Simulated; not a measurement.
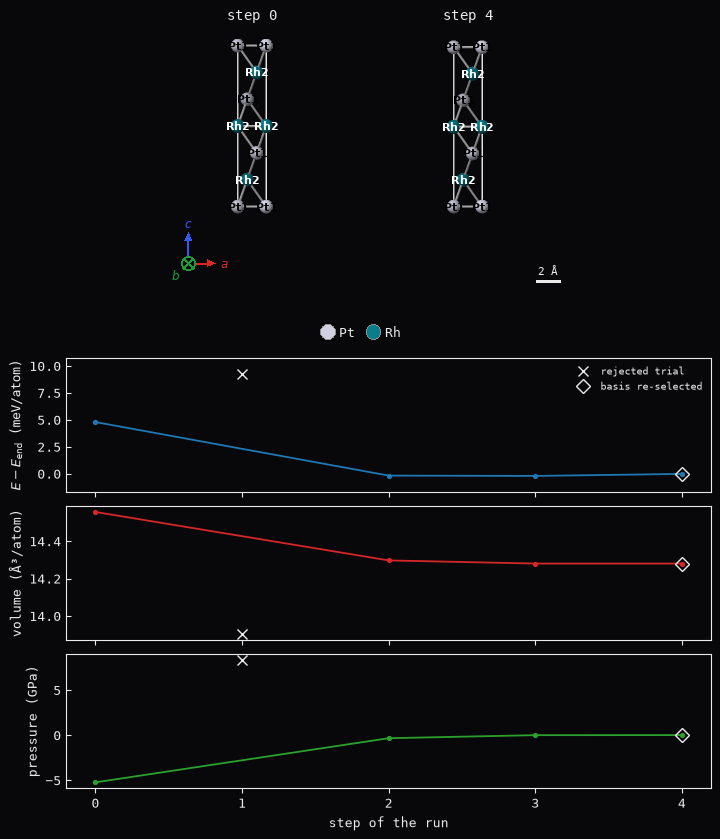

First and last geometry of a relaxation of a crystal of PtRh (set up in R-3m), with the history of the run. Style: ball-and-stick. Shown: the conventional cell (3 times the calculation's cell), along the b axis. Lengths and directions refer to the drawn axes.

The run lets cell and atoms move.

Method: Kohn-Sham DFT of a periodic cell, PBE0, built-in PAW.

Input file:
```yaml
crystal:
  lattice:
    - [1.370260657, 0.7911203592, 4.4762400203]
    - [-1.370260657, 0.7911203592, 4.4762400203]
    - [0.0, -1.5822407183, 4.4762400203]
  atoms:
    - { symbol: Pt, position: [0.0, 0.0, 0.0] }
    - { symbol: Rh, position: [0.5, 0.5, 0.5] }
hamiltonian:
  xc: pbe0
  pseudopotentials: { kind: paw }
kpoints:
  mp_grid: { grid: [6, 6, 6] }
scf:
  occupations: { method: fermi_dirac, width: 0.05 }
output:
  forces: true
  stress: true
  eigenvalues: true
  write_density: true
  write_potential: true
  elf: true
  volumetric_format: npy
relax:
  f_tol: 0.01
  max_steps: 40
  cell: { stress_tol: 0.05 }
```

Question: Did the run converge, and what did it change?

Answer: It converged. The energy falls by 4.8 meV per atom in 2 accepted moves (4 points after the start). All forces vanish by symmetry, so only the cell relaxes. Pressure: −5.21 GPa at the start and 0.03 GPa at the end. The line search rejected the trial step at point 1 of the run, counted from 0. At 1 point the geometry stayed and the basis and grid were re-selected for the new cell (energy shift of 0.2 meV per atom at most each time). No atom moves by more than 0.005 Å relative to the cell. The drawn cell changes as follows: a = b 2.741 → 2.728 Å (−0.5 %), c 13.429 → 13.298 Å (−1.0 %); the volume changes by −1.9 %. Near-neighbour distances that change, for instance: Pt1–Rh2 2.741 → 2.719 Å, Rh2–Rh2 2.741 → 2.728 Å, Pt1–Pt1 2.741 → 2.728 Å. The space group stays R-3m (No. 166). At step 1 the optimiser overshot: the energy rose above the start, and later steps came back.

Run time: the PBE0 cell relaxation behind this (2 atoms in its input) needed 96 s of wall time on one NVIDIA H100 GPU, with 2 threads of AMD EPYC 7R13 (Zen 3). The host was shared, so the time is rough. The program was a development build.
